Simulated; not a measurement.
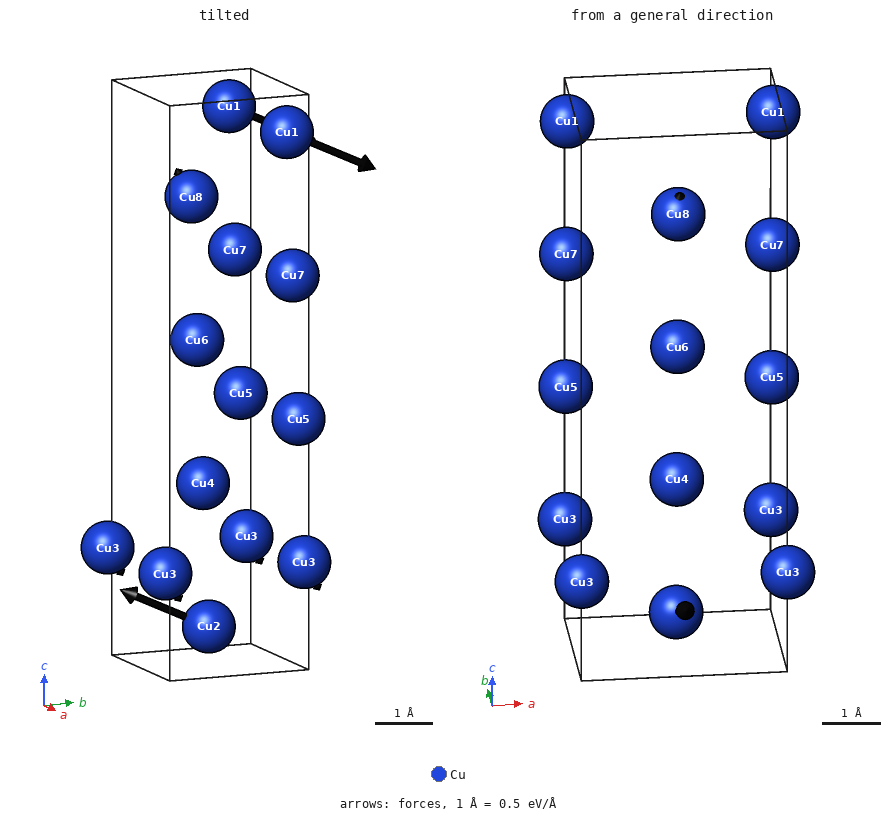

The crystal in a spheres-only representation, seen slightly off an axis and from a general direction. The wireframe shows the simulation cell. The arrows are the computed forces on the atoms.

System: Cu. Results below were computed with DFT PBE, scalar-relativistic, plane waves, PAW; the settings were an energy cutoff of 420 eV, 13×18×5 k-mesh, Gaussian smearing of 0.15 eV, no spin polarisation.

> Could this be the end point of a relaxation?

No. The atoms still feel forces of up to about 0.67 eV/Å, far above a usual threshold of 0.01 to 0.03 eV/Å.

> Which atom feels the largest force?

Cu1 and Cu2, about 0.67 eV/Å.

The starting point was a structure as deposited in the Crystallography Open Database. The cell was then strained or its atoms displaced on purpose. The program was used for an electronic-structure calculation on it.

The PBE single point behind this (8 atoms in its input) took 3.2 min of wall time on 2 threads of Intel Xeon at 2.5 GHz (Skylake/Cascade Lake), with a peak memory of 1.9 GiB. The host was shared, and the program was a development build.
